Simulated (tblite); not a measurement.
# LaCuSeO: single-point calculation

- system: LaCuSeO (P4/nmm, 8 atoms in the cell)
- method: GFN1-xTB tight binding on a periodic cluster of cells at the zone centre (tblite 0.8.0)

The structure derives from an entry of the Crystallography Open Database. The run did not end well. The geometry comes from this level: r2SCAN (a point of a series of volumes).

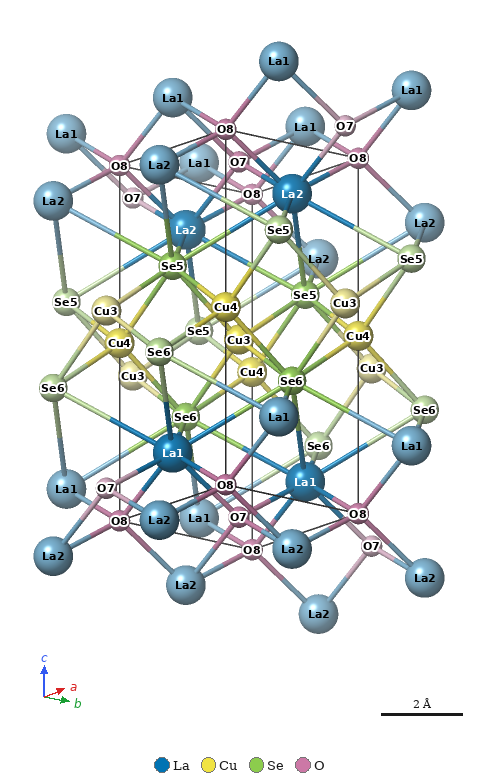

Fig. 1: The input geometry (ball-and-stick view of the cell of the calculation, seen at an oblique angle; neighbours outside the cell are drawn fainter; atoms are numbered from 1 in the order of the input).

### The input
```python
import json
from ase import Atoms
from ase.build import make_supercell
from ase.units import Bohr, GPa, Hartree
from tblite.interface import Calculator

atoms = Atoms(['La', 'La', 'Cu', 'Cu', 'Se', 'Se', 'O', 'O'],
              cell=[[4.213278, 0.0, 0.0], [0.0, 4.213278, 0.0], [0.0, 0.0, 9.156186]],
              scaled_positions=[[0.5, 0.0, 0.140332], [-0.0, 0.5, 0.859668], [0.5, 0.5, 0.5], [0.0, 0.0, 0.5], [0.5, 0.0, 0.666912], [0.0, 0.5, 0.333088], [0.5, 0.5, 0.0], [-0.0, -0.0, 0.0]],
              pbc=True)
cluster = make_supercell(atoms, [[2, 0, 0], [0, 2, 0], [0, 0, 1]])
calc = Calculator('GFN1-xTB', cluster.numbers, cluster.positions / Bohr, lattice=cluster.cell[:] / Bohr, periodic=cluster.pbc)
calc.set('temperature', 0.02 / Hartree)
calc.set('max-iter', 150)
res = calc.singlepoint()
levels = res.get('orbital-energies') * Hartree
nv = round(res.get('orbital-occupations').sum() / 2)
cells = len(cluster) // len(atoms)
out = {'energy_per_cell': res.get('energy') * Hartree / cells, 'homo': levels[nv - 1], 'lumo': levels[nv],
       'stress': (-res.get('virial') * Hartree / cluster.get_volume() / GPa).tolist(), 'charges': res.get('charges')[:len(atoms)].tolist(), 'electrons': 2 * nv / cells}
json.dump(out, open('results.json', 'w'))
for key, value in out.items():
    print(key, value)
```

Run on 1 thread of Arm Neoverse V2, 24 GiB of memory available, shared host.

Command:
```bash
python run.py
```

### The program's output
```
------------------------------------------------------------
  cycle        total energy    energy error   density error
------------------------------------------------------------
      1     -98.88464324859  -9.8646385E+01   1.0849864E+00
      2     -255.2360987881  -1.5635146E+02   3.1600796E+00
      3     -102.2280935821   1.5300801E+02   7.5206729E-01
      4     -104.3290980917  -2.1010045E+00   5.2287737E-01
      5     -106.2998393586  -1.9707413E+00   4.8778874E-01
      6     -105.4088157586   8.9102360E-01   4.5346356E-01
      7     -105.9879566028  -5.7914084E-01   4.0152157E-01
      8     -106.3675277583  -3.7957116E-01   3.6439560E-01
      9     -106.2683343738   9.9193384E-02   3.7775603E-01
     10     -106.2000791462   6.8255228E-02   3.8794227E-01
     11     -106.1678371417   3.2242005E-02   3.9295871E-01
     12     -106.6761413176  -5.0830418E-01   3.1432400E-01
     13     -104.6061956508   2.0699457E+00   3.9247139E-01
     14     -105.6705405296  -1.0643449E+00   3.1468245E-01
     15     -105.9347695841  -2.6422905E-01   2.9331192E-01
     16     -107.1107217843  -1.1759522E+00   1.8556002E-01
     17     -107.0513191880   5.9402596E-02   1.8868383E-01
     18     -90.99434517271   1.6056974E+01   1.6276037E+00
     19     -88.99596721754   1.9983780E+00   2.3449038E+00
     20     -148.9023705985  -5.9906403E+01   2.7455943E+00
     21     -177.6368194462  -2.8734449E+01   3.1729914E+00
     22     -190.8010776736  -1.3164258E+01   3.1185644E+00
     23     -173.9954080631   1.6805670E+01   3.0916828E+00
     24     -235.3901245775  -6.1394717E+01   3.5124238E+00
     25     -250.1492619106  -1.4759137E+01   3.5782763E+00
     26     -106.7894674184   1.4335979E+02   4.0226801E-01
     27     -106.6068738220   1.8259360E-01   4.2397392E-01
     28     -107.0137640925  -4.0689027E-01   3.2670603E-01
     29     -106.3414996577   6.7226443E-01   2.7165923E-01
     30     -84.97332295504   2.1368177E+01   1.9911996E+00
     31     -102.0039361934  -1.7030613E+01   2.0912522E+00
     32     -116.5759756146  -1.4572039E+01   1.9759293E+00
     33     -96.27629251017   2.0299683E+01   1.6201548E+00
     34     -107.6552041391  -1.1378912E+01   1.6825346E-01
     35     -136.1734377680  -2.8518234E+01   2.1123047E+00
     36     -151.6249266465  -1.5451489E+01   2.4178156E+00
     37     -126.4013576553   2.5223569E+01   2.0429025E+00
     38     -103.4216052056   2.2979752E+01   5.5745383E-01
     39     -105.9510946777  -2.5294895E+00   5.3224801E-01
     40     -106.0678099691  -1.1671529E-01   4.6443777E-01
     41     -105.9618276766   1.0598229E-01   3.8905406E-01
     42     -102.9545532359   3.0072744E+00   6.0423363E-01
     43     -96.15747023587   6.7970830E+00   1.6291756E+00
     44     -107.3030920635  -1.1145622E+01   2.7004091E-01
     45     -171.2238171803  -6.3920725E+01   2.9847023E+00
     46     -107.0353518073   6.4188465E+01   3.8518927E-01
     47     -106.8409663557   1.9438545E-01   3.6670238E-01
     48     -93.30375579089   1.3537211E+01   1.1204496E+00
     49     -91.94753063090   1.3562252E+00   1.6212939E+00
     50     -85.05531693716   6.8922137E+00   1.8281373E+00
     51     -91.64061167574  -6.5852947E+00   2.0473472E+00
     52     -100.4218307433  -8.7812191E+00   2.2920040E+00
     53     -101.1903254360  -7.6849469E-01   2.3267530E+00
     54     -94.41924885047   6.7710766E+00   2.3004118E+00
     55     -95.10016176293  -6.8091291E-01   2.2985731E+00
     56     -91.97280839535   3.1273534E+00   2.2877599E+00
     57     -94.65298271069  -2.6801743E+00   2.3072500E+00
     58     -94.51704889213   1.3593382E-01   2.3128507E+00
     59     -94.14115246391   3.7589643E-01   2.3086547E+00
     60     -87.22634164538   6.9148108E+00   2.2339165E+00
     61     -85.99052109267   1.2358206E+00   2.2538023E+00
     62     -81.80453718093   4.1859839E+00   2.2595308E+00
     63     -83.95918429486  -2.1546471E+00   2.2820265E+00
     64     -84.84701383790  -8.8782954E-01   2.2731207E+00
     65     -85.42943398827  -5.8242015E-01   2.2585290E+00
     66     -84.14828446466   1.2811495E+00   2.1827053E+00
     67     -83.18943228336   9.5885218E-01   2.0904664E+00
     68     -85.66244760580  -2.4730153E+00   2.1286031E+00
     69     -85.01597690595   6.4647070E-01   2.1405041E+00
     70     -85.29667043884  -2.8069353E-01   2.1347976E+00
     71     -85.93398406371  -6.3731362E-01   2.1425939E+00
     72     -85.90238291803   3.1601146E-02   2.1462944E+00
     73     -85.54517864445   3.5720427E-01   2.1525633E+00
     74     -85.30127487707   2.4390377E-01   2.1545033E+00
     75     -85.99072131382  -6.8944644E-01   2.1535359E+00
     76     -85.80681613162   1.8390518E-01   2.1435423E+00
     77     -89.26984774351  -3.4630316E+00   2.0746472E+00
     78     -87.55635216247   1.7134956E+00   1.7032564E+00
     79     -102.5446394128  -1.4988287E+01   5.6391194E-01
     80     -113.4594624861  -1.0914823E+01   2.5079215E+00
     81     -107.2218698851   6.2375926E+00   3.1674704E-01
     82     -97.34263870318   9.8792312E+00   8.3974760E-01
     83     -100.1918019475  -2.8491632E+00   1.9738385E+00
     84     -105.8344329777  -5.6426310E+00   3.3178903E-01
     85     -172.2349629491  -6.6400530E+01   3.0095749E+00
     86     -106.0816415701   6.6153321E+01   5.1383581E-01
     87     -106.8057165219  -7.2407495E-01   3.4247694E-01
     88     -96.43099783875   1.0374719E+01   9.4240279E-01
     89     -183.5867955251  -8.7155798E+01   2.9802918E+00
     90     -105.6463122010   7.7940483E+01   5.8660947E-01
     91     -106.8436300826  -1.1973179E+00   3.3085497E-01
     92     -197.6082958667  -9.0764666E+01   2.9870460E+00
     93     -105.3486441931   9.2259652E+01   6.4009455E-01
     94     -107.1166289049  -1.7679847E+00   2.8589513E-01
     95     -256.1103441410  -1.4899372E+02   3.4219781E+00
     96     -106.1923423680   1.4991800E+02   1.2976828E+00
     97     -99.88650165336   6.3058407E+00   6.2666325E-01
     98     -105.8472261866  -5.9607245E+00   3.9788211E-01
     99     -106.6083362753  -7.6111009E-01   3.1609450E-01
    100     -106.8311390283  -2.2280275E-01   2.8043927E-01
    101     -107.0192808052  -1.8814178E-01   2.5261323E-01
    102     -107.0376859407  -1.8405135E-02   7.7299906E-01
    103     -106.4932426257   5.4444331E-01   4.2483127E-01
    104     -106.7512486444  -2.5800602E-01   3.4438300E-01
    105     -106.9024878649  -1.5123922E-01   2.8449494E-01
    106     -106.8879844157   1.4503449E-02   2.7978242E-01
    107     -106.8596692455   2.8315170E-02   2.7746833E-01
    108     -106.8625718960  -2.9026505E-03   2.7472385E-01
    109     -106.8453212059   1.7250690E-02   2.7686130E-01
    110     -106.8134192669   3.1901939E-02   2.8180024E-01
    111     -106.9923881945  -1.7896893E-01   2.4999644E-01
    112     -107.2209874059  -2.2859921E-01   2.2289473E-01
    113     -106.8948486494   3.2613876E-01   3.0935278E-01
    114     -106.6352202547   2.5962839E-01   3.0483278E-01
    115     -198.2163336697  -9.1581113E+01   2.8956833E+00
    116     -105.3674749344   9.2848859E+01   8.1422381E-01
    117     -106.0938713351  -7.2639640E-01   4.0336998E-01
    118     -106.3914559554  -2.9758462E-01   3.5767035E-01
    119     -106.6235460028  -2.3209005E-01   3.2152820E-01
    120     -106.7697542098  -1.4620821E-01   2.9351774E-01
    121     -106.6762846122   9.3469598E-02   2.8184497E-01
    122     -106.4765762341   1.9970838E-01   3.3638432E-01
    123     -168.9757590276  -6.2499183E+01   2.6205113E+00
    124     -105.6481544398   6.3327605E+01   6.2971495E-01
    125     -106.6807787513  -1.0326243E+00   3.1435219E-01
    126     -106.8123493290  -1.3157058E-01   2.6254140E-01
    127     -107.1548058570  -3.4245653E-01   2.3083858E-01
    128     -106.4495013276   7.0530453E-01   3.4149295E-01
    129     -102.7326447376   3.7168566E+00   7.2340030E-01
    130     -200.9031323858  -9.8170488E+01   2.9541640E+00
    131     -104.8388880235   9.6064244E+01   8.1052629E-01
    132     -105.2114313496  -3.7254333E-01   5.1746702E-01
    133     -106.1609640970  -9.4953275E-01   3.9337485E-01
    134     -106.7788769698  -6.1791287E-01   2.9642888E-01
    135     -103.2389242989   3.5399527E+00   8.8538376E-01
    136     -106.9872318524  -3.7483076E+00   3.3795233E-01
    137     -147.7463260065  -4.0759094E+01   2.2604303E+00
    138     -106.8458287573   4.0900497E+01   2.6213859E-01
    139     -206.5587187336  -9.9712890E+01   3.0849640E+00
    140     -104.5615620239   1.0199716E+02   9.4709469E-01
    141     -104.6418268784  -8.0264855E-02   5.4289527E-01
    142     -106.2502355992  -1.6084087E+00   3.7997911E-01
    143     -106.4689291339  -2.1869353E-01   3.0534120E-01
    144     -104.9283264611   1.5406027E+00   8.6013588E-01
    145     -107.2418496628  -2.3135232E+00   3.0543092E-01
    146     -155.4821782762  -4.8240329E+01   2.3513651E+00
    147     -106.4415460471   4.9040632E+01   4.3309339E-01
    148     -245.6602087818  -1.3921866E+02   3.1149850E+00
    149     -105.2360461394   1.4042416E+02   1.0382442E+00
    150     -104.8926146248   3.4343151E-01   4.8241422E-01
------------------------------------------------------------

 total:                                   2.691 sec
tblite.exceptions.TBLiteRuntimeError: SCF not converged in 150 cycles
```

### Outcome

- outcome: not converged
- space group (tolerance 0.01 Å): P4/nmm (129)
- wall time: 3.2 s
- peak memory: 0.1 GiB

### Diagnosis

The run did not converge. Its last values aren't those of a finished run.
